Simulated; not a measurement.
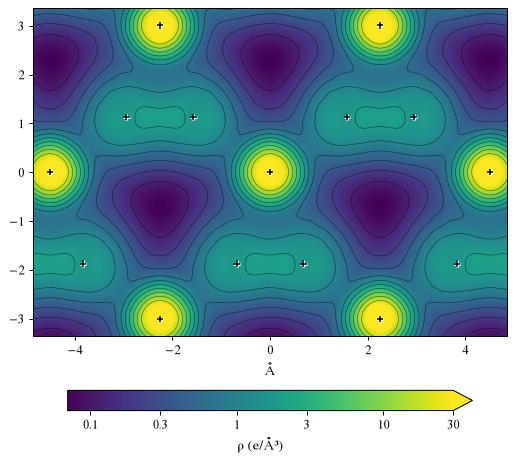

The valence charge density (pseudo) on a plane through atoms (crosses mark nuclei in the plane).

Computed with DFT PBE, scalar-relativistic, plane waves, PAW.

Candidates:
A. CsPb₂Br₅, a = 8.61 Å, b = 8.61 Å, c = 16.07 Å, α = 90.00°, β = 90.00°, γ = 90.00°. Space group I4/mcm; a structure from a database of computed crystals, not necessarily the ambient phase.
B. Ge, a = 5.76 Å, b = 5.76 Å, c = 5.76 Å, α = 90.00°, β = 90.00°, γ = 90.00°. Space group Fd-3m.
C. YNiC₂, a = 3.61 Å, b = 4.51 Å, c = 6.02 Å, α = 90.00°, β = 90.00°, γ = 90.00°. Space group Amm2; a structure from a database of computed crystals, not necessarily the ambient phase; computed without spin polarisation.

Which system is this?

Candidate C: YNiC₂ on the (100) plane of the conventional cell, which holds Ni and C. C–C (1.37 Å): ρ at the midpoint is about 2.1 e/Å³. Ni–C (1.94 Å): ρ at the midpoint is about 0.75 e/Å³.

Time and hardware: 3 timed runs behind this (PBE cell relaxation; inputs of 2 to 16 atoms) took 28 s to 3.4 min of wall time each, on 1 to 8 threads of Arm Neoverse V1 or Intel Xeon 6975P-C (Granite Rapids). The hosts were shared with other jobs. The program was a development build.
